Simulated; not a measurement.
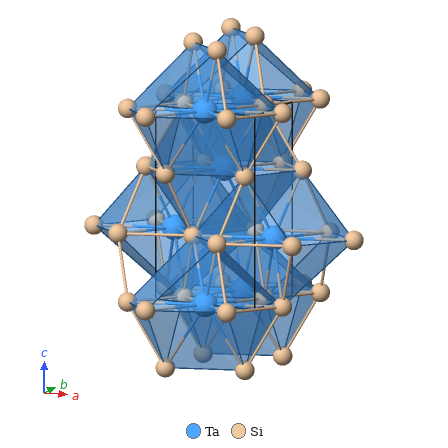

System: TaSi₂, space group P6_422 (No. 181). The picture shows the conventional cell.

Structure:
```cif
data_structure
_symmetry_space_group_name_H-M 'P 1'
_symmetry_Int_Tables_number 1
_cell_length_a 4.7610
_cell_length_b 4.7610
_cell_length_c 6.5561
_cell_angle_alpha 90.000
_cell_angle_beta 90.000
_cell_angle_gamma 120.000
_cell_volume 128.70
loop_
_atom_site_label
_atom_site_type_symbol
_atom_site_fract_x
_atom_site_fract_y
_atom_site_fract_z
_atom_site_occupancy
Ta1 Ta 0.50000 0.00000 0.00000 1
Ta2 Ta 0.50000 0.50000 0.66667 1
Ta3 Ta 0.00000 0.50000 0.33333 1
Si1 Si 0.15928 0.31857 0.00000 1
Si2 Si 0.84072 0.15928 0.66667 1
Si3 Si 0.68143 0.84072 0.33333 1
Si4 Si 0.84072 0.68143 0.00000 1
Si5 Si 0.15928 0.84072 0.66667 1
Si6 Si 0.31857 0.15928 0.33333 1
```

Computed with an electronic-structure code: third-order Birch-Murnaghan fit to density functional energies at scaled volumes of the given relaxed cell, shape and atoms relaxed at each volume (as far as symmetry leaves them free); energies count from the fitted minimum; plane waves with PAW datasets, Γ-centred k mesh. Level: PBEsol, no spin polarisation.

wave cutoff 420 eV; k mesh 12×12×6; occupations Gaussian; smearing width 0.1 eV.

Predict the energy above the minimum and pressure against volume. The volume takes the values 12.584, 13.013, 13.442, 13.871, 14.300, 14.729, 15.158, 15.730 Å³/atom.

A third-order Birch–Murnaghan fit gives V0 = 14.30 Å³/atom, B0 = 195 GPa and B′ = 4.3. The energy above the minimum is 156.9 meV/atom at volume 12.584 Å³/atom and 73.6 meV/atom at 15.730 Å³/atom; the lowest computed point is at volume 14.300 Å³/atom (0.0 meV/atom), and no other minimum shows. The pressure falls from 32.76 GPa at volume 12.584 Å³/atom to −15.10 GPa at 15.730 Å³/atom, and changes sign near 14.30 Å³/atom. The solid is metallic at every point.

| volume (Å³/atom) | energy above the minimum (meV/atom) | pressure (GPa) |
| --- | --- | --- |
| 12.584 | 156.9 | 32.76 |
| 13.013 | 83.3 | 22.52 |
| 13.442 | 34.9 | 13.79 |
| 13.871 | 8.2 | 6.34 |
| 14.300 | 0.0 | −0.01 |
| 14.729 | 7.5 | −5.43 |
| 15.158 | 28.4 | −10.03 |
| 15.730 | 73.6 | −15.10 |

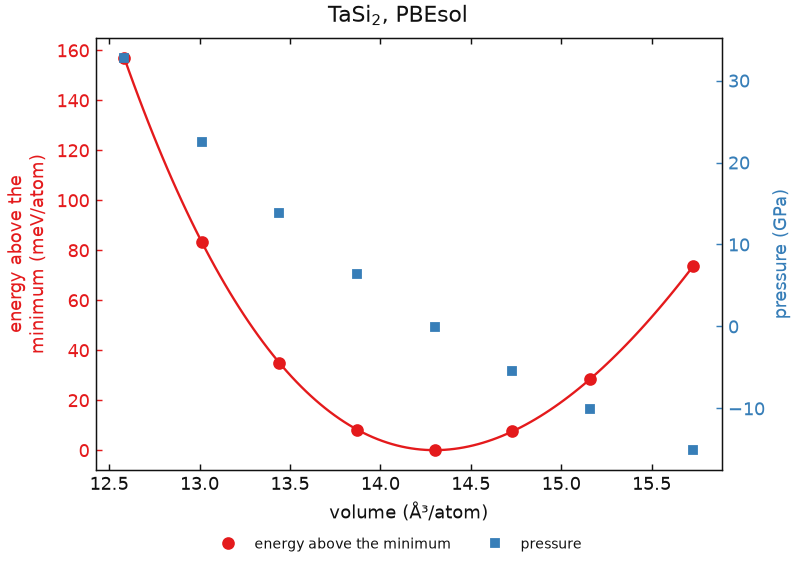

Wall times with 9 atoms in the input, where recorded: PBEsol fixed-volume relaxation (7 runs), 31 to 43 s each on 2 threads of Intel Xeon 6975P-C (Granite Rapids); PBEsol cell relaxation, 41 s on 4 threads of Intel Xeon Platinum 8259CL (Skylake/Cascade Lake). Launch command of the longest: `dft run input.yaml --threads 2 --pin off --max-ram 5120MiB --backend cpu --events-out ev --progress --plain --runs-dir out`. Each time covers all that its run computed. The hosts were shared with other jobs. The program was a development build.
